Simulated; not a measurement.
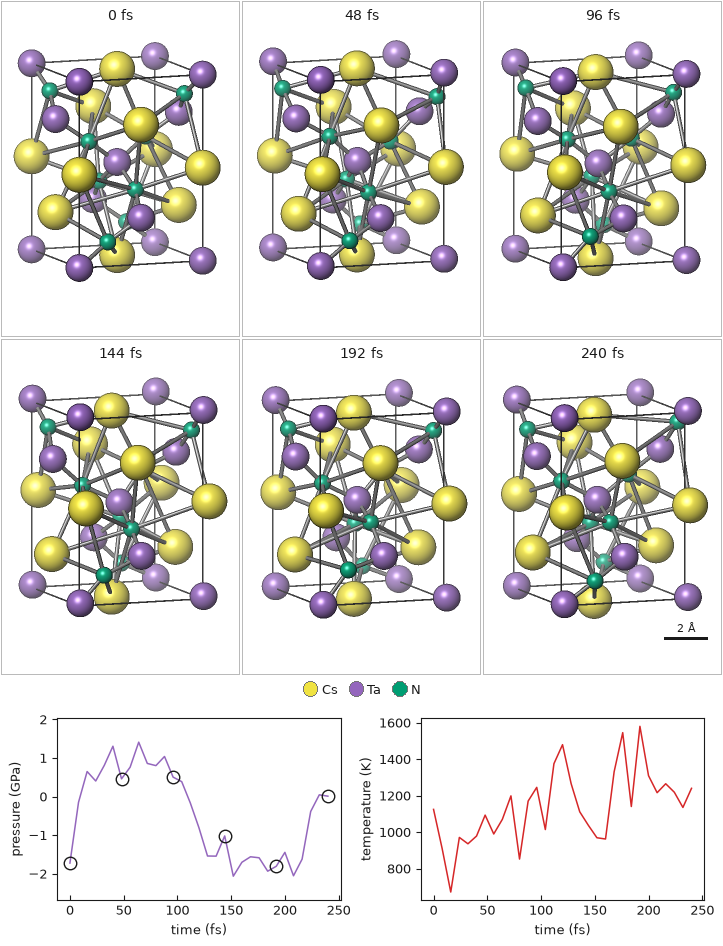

A Born-Oppenheimer molecular dynamics run of a 16-atom cell of CsTaN₂ (set up in I-42d), 240 fs long. Frames and the history of the run. Style: ball-and-stick. Shown: the simulation cell, slightly off an axis. Bonds to atoms that aren't drawn are left out.

These are results of DFT PBE, scalar-relativistic, plane waves, PAW, not measurements. Run with plane-wave cutoff 420 eV; k-point mesh 2 × 2 × 1; Fermi-Dirac smearing 0.103 eV; volume 1.04 times that of the relaxed crystal; Langevin thermostat (NVT); set temperature 1200 K; time step 8 fs; friction 0.05 per fs.

What do the frames and curves show?

Answer. In the second half of the run the atoms are, in the root-mean-square, this far from where they began (common drift taken out): N 0.58 Å, Cs 0.29 Å, Ta 0.12 Å. Against the typical shortest distance between atoms in the first frame, about 2.0 Å these are large excursions, but over 240 fs one can't yet tell strong vibration from the start of diffusion. The mean temperature in the second half is 1238 K (standard deviation 179 K). The potential energy in the second half lies on average 136 meV per atom above the first frame. The mean pressure there is −1.3 GPa. The time step of 8 fs is long for the fastest vibrations here (lightest element nitrogen).

The run took roughly 4 core-minutes on a shared host.
